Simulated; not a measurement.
**ZrC: geometry relaxation (part 3 of 3)**

ZrC (slab, 24 atoms in the cell); DFT PBE, scalar-relativistic, plane waves, PAW, no spin polarisation; cutoff 420 eV, 3×3×1 k-mesh, Gaussian smearing of 0.1 eV. The structure derives from an entry of the Crystallography Open Database. The input holds or restrains some coordinates. It belongs to a series of runs on one base structure; here: clean slab, lower planes held.

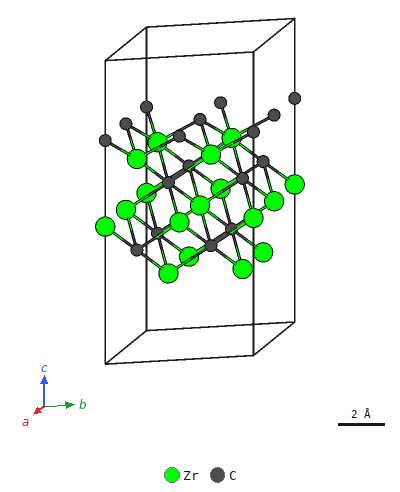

*The geometry at step 4 of the log (ball-and-stick view of the cell of the calculation, with the vacuum cut short, seen slightly off an axis).*

**Trajectory as extended XYZ, continued**
```
24
Lattice="6.6590 0.0000 0.0000 -3.3295 5.7668 0.0000 0.0000 0.0000 22.7963" Properties=species:S:1:pos:R:3:forces:R:3 step=2 energy=-53213.66042
Zr    0.0000    1.9223    8.0000    0.0000   0.0000   1.6077
Zr   -1.6647    4.8057    8.0000    0.0000   0.0000   1.6077
Zr    3.3295    1.9223    8.0000    0.0000   0.0000   1.6077
Zr    1.6647    4.8057    8.0000    0.0000   0.0000   1.6077
C     1.6647    0.9611    9.3593    0.0000   0.0000  -1.3273
C     0.0000    3.8446    9.3593    0.0000   0.0000  -1.3273
C     4.9942    0.9611    9.3593    0.0000   0.0000  -1.3273
C     3.3295    3.8446    9.3593    0.0000   0.0000  -1.3273
Zr    1.6647    2.8834   10.7185    0.0000   0.0000   0.1443
Zr    3.3295    0.0000   10.7185    0.0000   0.0000   0.1443
Zr   -1.6647    2.8834   10.7185    0.0000   0.0000   0.1443
Zr    0.0000    0.0000   10.7185    0.0000   0.0000   0.1443
C     3.3295    1.9223   12.1161    0.0000   0.0000  -0.4548
C     1.6647    4.8057   12.1161    0.0000   0.0000  -0.4548
C     0.0000    1.9223   12.1161    0.0000   0.0000  -0.4548
C    -1.6647    4.8057   12.1161    0.0000   0.0000  -0.4548
Zr    3.3295    3.8446   13.4592    0.0000   0.0000  -0.0706
Zr    4.9942    0.9611   13.4592    0.0000   0.0000  -0.0706
Zr    0.0000    3.8446   13.4592    0.0000   0.0000  -0.0706
Zr    1.6647    0.9611   13.4592    0.0000   0.0000  -0.0706
C    -1.6647    2.8834   14.6015    0.0000   0.0000   0.1003
C     0.0000    0.0000   14.6015    0.0000   0.0000   0.1003
C     1.6647    2.8834   14.6015    0.0000   0.0000   0.1003
C     3.3295    0.0000   14.6015    0.0000   0.0000   0.1003
24
Lattice="6.6590 0.0000 0.0000 -3.3295 5.7668 0.0000 0.0000 0.0000 22.7963" Properties=species:S:1:pos:R:3:forces:R:3 step=3 energy=-53213.69214
Zr    0.0000    1.9223    8.0000    0.0000   0.0000   1.6459
Zr   -1.6647    4.8057    8.0000    0.0000   0.0000   1.6459
Zr    3.3295    1.9223    8.0000    0.0000   0.0000   1.6459
Zr    1.6647    4.8057    8.0000    0.0000   0.0000   1.6459
C     1.6647    0.9611    9.3593    0.0000   0.0000  -1.5540
C     0.0000    3.8446    9.3593    0.0000   0.0000  -1.5540
C     4.9942    0.9611    9.3593    0.0000   0.0000  -1.5540
C     3.3295    3.8446    9.3593    0.0000   0.0000  -1.5540
Zr    1.6647    2.8834   10.7185    0.0000   0.0000  -0.3147
Zr    3.3295    0.0000   10.7185    0.0000   0.0000  -0.3147
Zr   -1.6647    2.8834   10.7185    0.0000   0.0000  -0.3147
Zr    0.0000    0.0000   10.7185    0.0000   0.0000  -0.3147
C     3.3295    1.9223   12.0502    0.0000   0.0000  -0.1062
C     1.6647    4.8057   12.0502    0.0000   0.0000  -0.1062
C     0.0000    1.9223   12.0502    0.0000   0.0000  -0.1062
C    -1.6647    4.8057   12.0502    0.0000   0.0000  -0.1062
Zr    3.3295    3.8446   13.3964    0.0000   0.0000   0.3610
Zr    4.9942    0.9611   13.3964    0.0000   0.0000   0.3610
Zr    0.0000    3.8446   13.3964    0.0000   0.0000   0.3610
Zr    1.6647    0.9611   13.3964    0.0000   0.0000   0.3610
C    -1.6647    2.8834   14.5431    0.0000   0.0000  -0.0318
C     0.0000    0.0000   14.5431    0.0000   0.0000  -0.0318
C     1.6647    2.8834   14.5431    0.0000   0.0000  -0.0318
C     3.3295    0.0000   14.5431    0.0000   0.0000  -0.0318
24
Lattice="6.6590 0.0000 0.0000 -3.3295 5.7668 0.0000 0.0000 0.0000 22.7963" Properties=species:S:1:pos:R:3:forces:R:3 step=4 energy=-53213.71463
Zr    0.0000    1.9223    8.0000    0.0000   0.0000   1.6369
Zr   -1.6647    4.8057    8.0000    0.0000   0.0000   1.6369
Zr    3.3295    1.9223    8.0000    0.0000   0.0000   1.6369
Zr    1.6647    4.8057    8.0000    0.0000   0.0000   1.6369
C     1.6647    0.9611    9.3593    0.0000   0.0000  -1.5454
C     0.0000    3.8446    9.3593    0.0000   0.0000  -1.5454
C     4.9942    0.9611    9.3593    0.0000   0.0000  -1.5454
C     3.3295    3.8446    9.3593    0.0000   0.0000  -1.5454
Zr    1.6647    2.8834   10.7185    0.0000   0.0000  -0.0946
Zr    3.3295    0.0000   10.7185    0.0000   0.0000  -0.0946
Zr   -1.6647    2.8834   10.7185    0.0000   0.0000  -0.0946
Zr    0.0000    0.0000   10.7185    0.0000   0.0000  -0.0946
C     3.3295    1.9223   12.0551    0.0000   0.0000  -0.0179
C     1.6647    4.8057   12.0551    0.0000   0.0000  -0.0179
C     0.0000    1.9223   12.0551    0.0000   0.0000  -0.0179
C    -1.6647    4.8057   12.0551    0.0000   0.0000  -0.0179
Zr    3.3295    3.8446   13.4293    0.0000   0.0000   0.0257
Zr    4.9942    0.9611   13.4293    0.0000   0.0000   0.0257
Zr    0.0000    3.8446   13.4293    0.0000   0.0000   0.0257
Zr    1.6647    0.9611   13.4293    0.0000   0.0000   0.0257
C    -1.6647    2.8834   14.5650    0.0000   0.0000  -0.0046
C     0.0000    0.0000   14.5650    0.0000   0.0000  -0.0046
C     1.6647    2.8834   14.5650    0.0000   0.0000  -0.0046
C     3.3295    0.0000   14.5650    0.0000   0.0000  -0.0046
24
Lattice="6.6590 0.0000 0.0000 -3.3295 5.7668 0.0000 0.0000 0.0000 22.7963" Properties=species:S:1:pos:R:3:forces:R:3 step=5 energy=-53213.71464
Zr    0.0000    1.9223    8.0000    0.0000   0.0000   1.6368
Zr   -1.6647    4.8057    8.0000    0.0000   0.0000   1.6368
Zr    3.3295    1.9223    8.0000    0.0000   0.0000   1.6368
Zr    1.6647    4.8057    8.0000    0.0000   0.0000   1.6368
C     1.6647    0.9611    9.3593    0.0000   0.0000  -1.5455
C     0.0000    3.8446    9.3593    0.0000   0.0000  -1.5455
C     4.9942    0.9611    9.3593    0.0000   0.0000  -1.5455
C     3.3295    3.8446    9.3593    0.0000   0.0000  -1.5455
Zr    1.6647    2.8834   10.7185    0.0000   0.0000  -0.0949
Zr    3.3295    0.0000   10.7185    0.0000   0.0000  -0.0949
Zr   -1.6647    2.8834   10.7185    0.0000   0.0000  -0.0949
Zr    0.0000    0.0000   10.7185    0.0000   0.0000  -0.0949
C     3.3295    1.9223   12.0551    0.0000   0.0000  -0.0179
C     1.6647    4.8057   12.0551    0.0000   0.0000  -0.0179
C     0.0000    1.9223   12.0551    0.0000   0.0000  -0.0179
C    -1.6647    4.8057   12.0551    0.0000   0.0000  -0.0179
Zr    3.3295    3.8446   13.4293    0.0000   0.0000   0.0270
Zr    4.9942    0.9611   13.4293    0.0000   0.0000   0.0270
Zr    0.0000    3.8446   13.4293    0.0000   0.0000   0.0270
Zr    1.6647    0.9611   13.4293    0.0000   0.0000   0.0270
C    -1.6647    2.8834   14.5650    0.0000   0.0000  -0.0054
C     0.0000    0.0000   14.5650    0.0000   0.0000  -0.0054
C     1.6647    2.8834   14.5650    0.0000   0.0000  -0.0054
C     3.3295    0.0000   14.5650    0.0000   0.0000  -0.0054
```

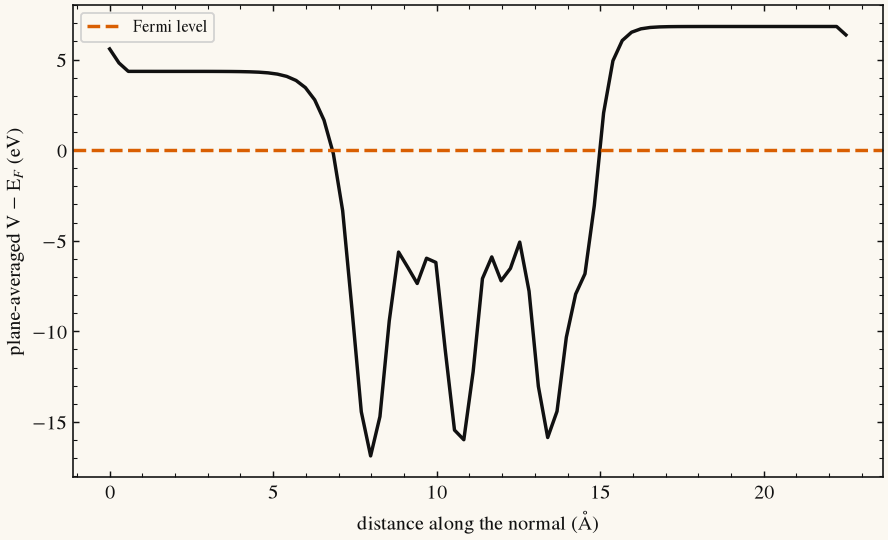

*Plane average of the electrostatic potential energy of an electron across the cell, from the Fermi level.*

The vacuum level lies 6.82 eV above the Fermi level on the upper side and 4.35 eV on the lower.

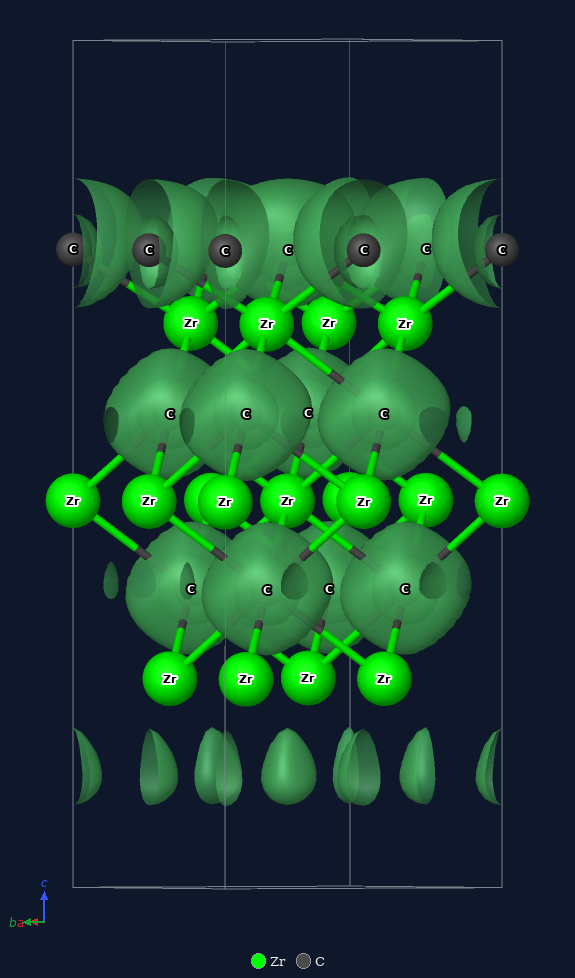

*Isosurface of the ELF at 0.7 (green), seen at an oblique angle. Only the valence region is drawn (cores and ρ < 0.01 e/Å³ removed). Sticks mark near contacts.*

Along the contacts the grid gives the following. Zr–C (2.23 Å): the ELF peaks at about 0.80 in the valence shell of C, 0.7 Å from its nucleus, and drops to about 0.25 between the two atoms (no shared pair; the contact is polar). Zr–C (2.34 Å): the ELF is about 0.25 at the midpoint (no shared pair; the contact is polar). The fields are those of the smooth PAW valence density.

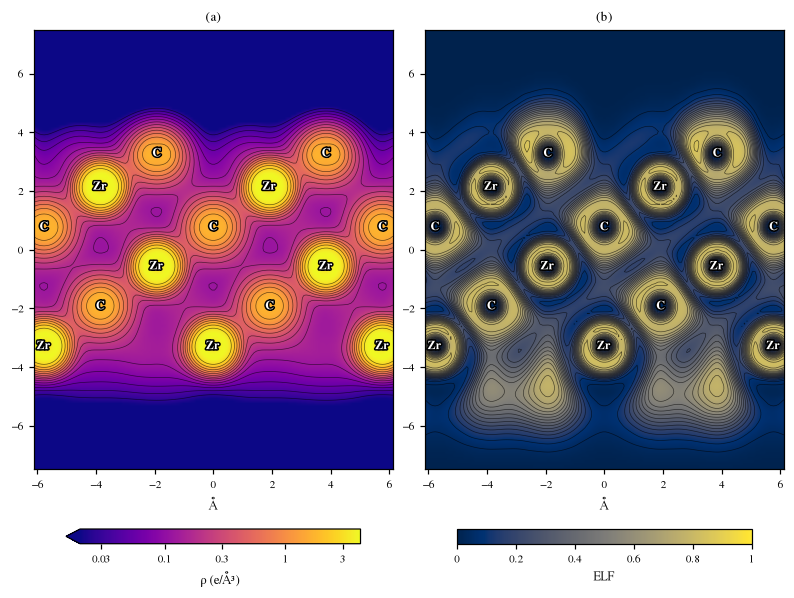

*(a) valence electron density; (b) electron localisation function on the (110) plane of the calculation cell, a cut from vacuum to vacuum.*

Atoms in the plane: Zr and C. Zr–C (2.23 Å): the density is about 0.57 e/Å³ at the midpoint; the ELF peaks at about 0.80 in the valence shell of C, 0.7 Å from its nucleus, and drops to about 0.25 between the two atoms (no shared pair; the contact is polar). Zr–C (2.35 Å): ρ at the midpoint is about 0.47 e/Å³; the ELF is about 0.25 at the midpoint (a polar contact without a shared pair, in a metal). The density dies away to nearly zero in the vacuum. The strong features right at Zr lie inside the PAW spheres (semicore, d or f shells) and say nothing about bonding.

This output came from the following input.

**Input**
```yaml
crystal:
  lattice:
    - [6.6589726716, 0.0, 0.0]
    - [-3.3294863358, 5.7668394967, 0.0]
    - [0.0, 0.0, 22.7962855236]
  atoms:
    - { symbol: Zr, position: [0.1666666667, 0.3333333333, 0.3509343657] }
    - { symbol: Zr, position: [0.1666666667, 0.8333333333, 0.3509343657] }
    - { symbol: Zr, position: [0.6666666667, 0.3333333333, 0.3509343657] }
    - { symbol: Zr, position: [0.6666666667, 0.8333333333, 0.3509343657] }
    - { symbol: C, position: [0.3333333333, 0.1666666667, 0.4105606194] }
    - { symbol: C, position: [0.3333333333, 0.6666666667, 0.4105606194] }
    - { symbol: C, position: [0.8333333333, 0.1666666667, 0.4105606194] }
    - { symbol: C, position: [0.8333333333, 0.6666666667, 0.4105606194] }
    - { symbol: Zr, position: [0.5, 0.5, 0.4701868731] }
    - { symbol: Zr, position: [0.5, 0.0, 0.4701868731] }
    - { symbol: Zr, position: [0.0, 0.5, 0.4701868731] }
    - { symbol: Zr, position: [0.0, 0.0, 0.4701868731] }
    - { symbol: C, position: [0.6666666667, 0.3333333333, 0.5298131269] }
    - { symbol: C, position: [0.6666666667, 0.8333333333, 0.5298131269] }
    - { symbol: C, position: [0.1666666667, 0.3333333333, 0.5298131269] }
    - { symbol: C, position: [0.1666666667, 0.8333333333, 0.5298131269] }
    - { symbol: Zr, position: [0.8333333333, 0.6666666667, 0.5894393806] }
    - { symbol: Zr, position: [0.8333333333, 0.1666666667, 0.5894393806] }
    - { symbol: Zr, position: [0.3333333333, 0.6666666667, 0.5894393806] }
    - { symbol: Zr, position: [0.3333333333, 0.1666666667, 0.5894393806] }
    - { symbol: C, position: [0.0, 0.5, 0.6490656343] }
    - { symbol: C, position: [0.0, 0.0, 0.6490656343] }
    - { symbol: C, position: [0.5, 0.5, 0.6490656343] }
    - { symbol: C, position: [0.5, 0.0, 0.6490656343] }
basis:
  ecutwfc: 420
kpoints:
  mp_grid: { grid: [3, 3, 1] }
hamiltonian:
  xc: pbe
scf:
  occupations: { method: gaussian, width: 0.1 }
output:
  forces: true
  eigenvalues: true
  write_density: true
  write_potential: true
  elf: true
  volumetric_format: npy
relax:
  adjacent_minimum: "off"
  f_tol: 0.03
  max_steps: 70
  constraints: [{ sites: [0, 1, 2, 3, 4, 5, 6, 7, 8, 9, 10, 11] }]
efield:
  axis: 3
  dipole_correction: true
  ramp_width: 0.04
```

Command:
```bash
dft run input.yaml --threads 4 --pin off --max-ram 10240MiB --backend cpu --events-out ev --progress --plain --runs-dir out
```

**Key numbers**

| quantity | value |
| --- | --- |
| outcome | converged under the restraints of the input |
| electrons treated | 192 |
| free energy | −53213.7146 eV |
| work function, top face | 6.82 eV |
| work function, bottom face | 4.35 eV |
| Fermi energy | 1.824 eV |
| gap on the k-point mesh | none (metallic) |
| final volume | 875.41 Å³ |
| work function (upper face) | 6.82 eV |
| largest force (length of the vector) at the end, held atoms and coordinates included | 1.637 eV/Å |
| hardware | 4 threads of Arm Neoverse V1, 24 GiB of memory available, shared host |
| wall time | 63 s (CPU time 4.1 min) |
| peak memory | 1.6 GiB |

The program warns: the exchange-correlation potential is rough where the density is thin.
